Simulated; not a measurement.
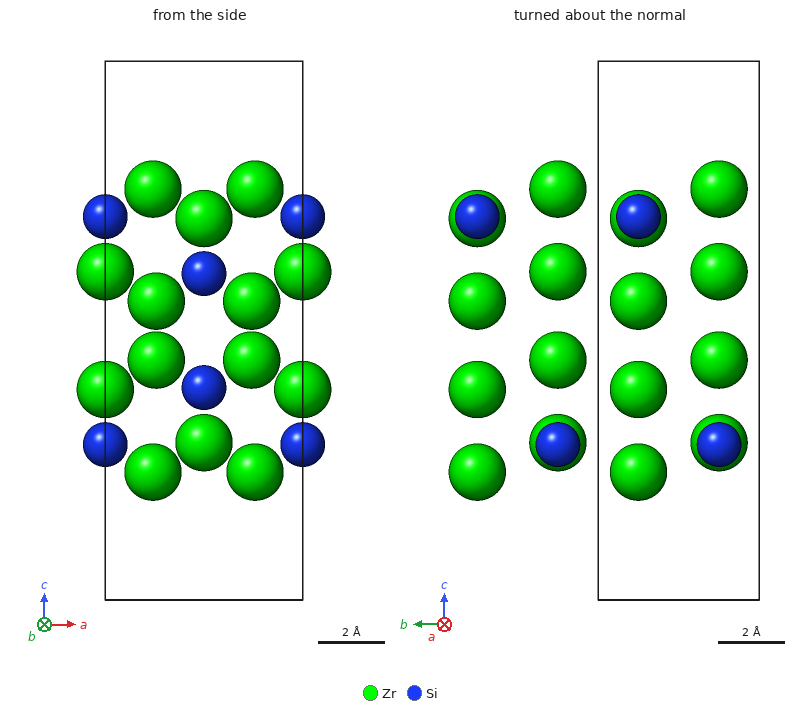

A spheres-only picture of a periodic slab, seen from the side and turned about the normal. The surface normal points up in side views; the box is the simulation cell. 1×2 cells are drawn in the plane, with atoms at the edges repeated.

The cell holds 12 Zr, 4 Si.

Which elements lie outermost on each side?

The top face ends in Zr, the bottom face in Zr. The two faces are alike.

How far apart are the outermost atoms along the normal?

About 9 Å from the lowest to the highest atom, with about 8 Å of vacuum to the next image.

Count the planes and say what each contains, starting at the top.

Eight planes: Zr / ZrSi / ZrSi / Zr / Zr / ZrSi / ZrSi / Zr.

Source of the structure: a structure listed in the Materials Project. The crystal was then opened or pressed together across a cut. An electronic-structure calculation with the program was run on it.

The PBEsol single point behind this (16 atoms in its input) took 2.5 min on 2 threads of Intel Xeon Platinum 8259CL (Skylake/Cascade Lake), with a peak memory of 2.2 GiB. The host was shared with other jobs. The program was a development build.
